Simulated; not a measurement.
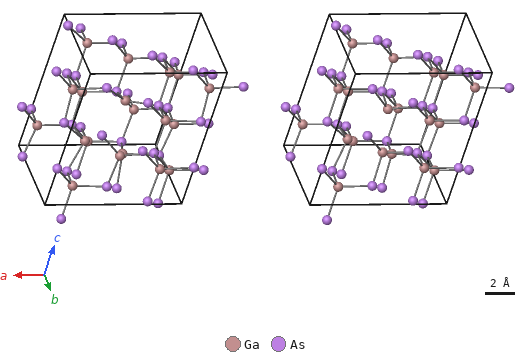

Two geometries of a defect cell of composition Ga16As15 (cell charge +1), drawn at one scale. One is the start of a relaxation, the other its converged end. The picture is a ball-and-stick view of the cell of the calculation (origin shifted), seen from a free direction.

Method: DFT PBEsol, scalar-relativistic, plane waves, PAW. Set-up: plane-wave cutoff 420 eV; k-point mesh 2 × 2 × 2; occupations gaussian; smearing width 0.02 eV; mesh shifted by (0.5, 0.5, 0.5); collinear spin; atoms relaxed in a fixed cell; force threshold 0.03 eV/Å; at most 40 steps.

Which one is relaxed?

Answer. The left one is the relaxed one. The atom that moves furthest is a Ga atom (0.63 Å along +c). By element the largest moves are Ga 0.63 Å, As 0.20 Å. The cell stays as it was. Near-neighbour distances that change, for instance: As–Ga 2.506 → 2.617 Å, As–Ga 2.518 → 2.413 Å, As–Ga 2.486 → 2.406 Å, As–Ga 2.533 → 2.496 Å. Among the angles between lasting bonds that change: Ga–As–Ga 114.3° → 97.7°, Ga–As–Ga 113.0° → 97.7°, Ga–As–Ga 114.5° → 99.5°. Over 11 accepted moves (12 points after the start) the energy falls by 0.233 eV per cell of the calculation. Largest force component: 0.31 eV/Å at the start, 0.019 eV/Å at the end. The line search rejected the trial step at point 9 of the run, counted from 0. The forces were under the threshold at step 2 (counted from 0), but the run went on from there. The program noted that the starting moments weren't kept. Cost: 8.1 min on 8 threads of Arm Neoverse V2, on a shared host, peak memory 6.4 GiB.

Limits of the set-up: the cell is charged, on a uniform background, and energies carry no finite-size correction.
